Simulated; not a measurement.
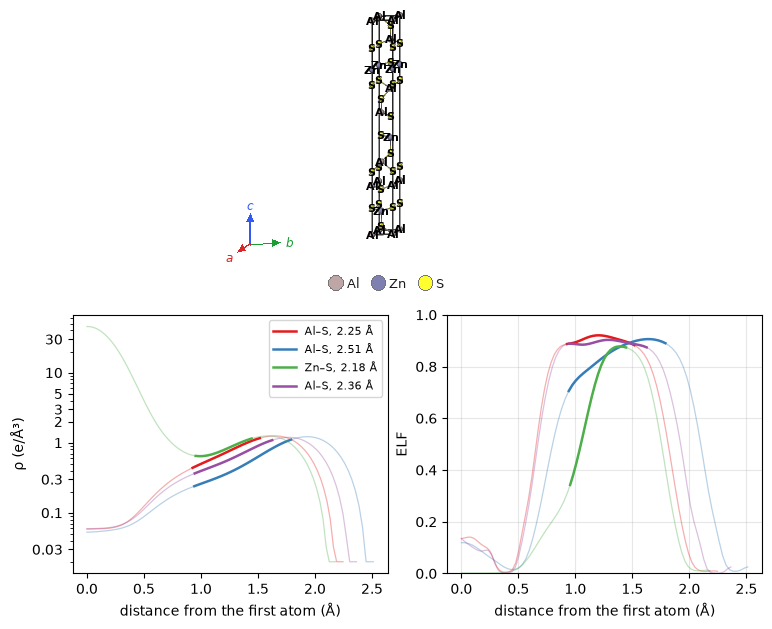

Figure. Al2ZnS4. Valence electron density and electron localisation function along straight lines between neighbouring atoms. Thin, pale parts lie inside the atomic spheres. The structure is drawn too.

Space group R3m; a structure from a database of computed crystals, not necessarily the ambient phase; changed on purpose from its base cell (shift of S4 along [0 0 1], its symmetry partners moved alike: +0.062 A in the relaxed cell; c/a of the conventional cell at fixed volume 10.3457); not relaxed (largest force 1.4 eV/Å).

Computed with an electronic-structure code, DFT PBE+D3(BJ), scalar-relativistic, plane waves, PAW.

The density is the valence pseudo-density of a PAW calculation; it isn't the true density close to the nuclei.

Q: Compare the contacts.

A: Al–S (2.25 Å): ρ is about 0.61 e/Å³ halfway; the ELF peaks at about 0.90 between the atoms.
Al–S (2.51 Å): ρ at the midpoint is about 0.38 e/Å³; the ELF peaks at about 0.90 in the valence shell of S, 0.9 Å from its nucleus, and is about 0.85 at the midpoint.
Zn–S (2.18 Å): the density is about 0.68 e/Å³ at the midpoint; the ELF peaks at about 0.90 in the valence shell of S, 0.8 Å from its nucleus, and is about 0.60 at the midpoint.
Al–S (2.36 Å): ρ at the midpoint is about 0.51 e/Å³; the ELF peaks at about 0.90 between the atoms.

Run time: the PBE+D3(BJ) single point behind this (7 atoms in its input) needed 18 s (wall time) on 4 threads of Intel Xeon Platinum 8488C (Sapphire Rapids), with a peak memory of 1.1 GiB. The command was `dft run input.yaml --threads 4 --pin off --max-ram 8192MiB --backend cpu --events-out ev --progress --plain --runs-dir out`. The host was shared, so the time is rough. The program was a development build.
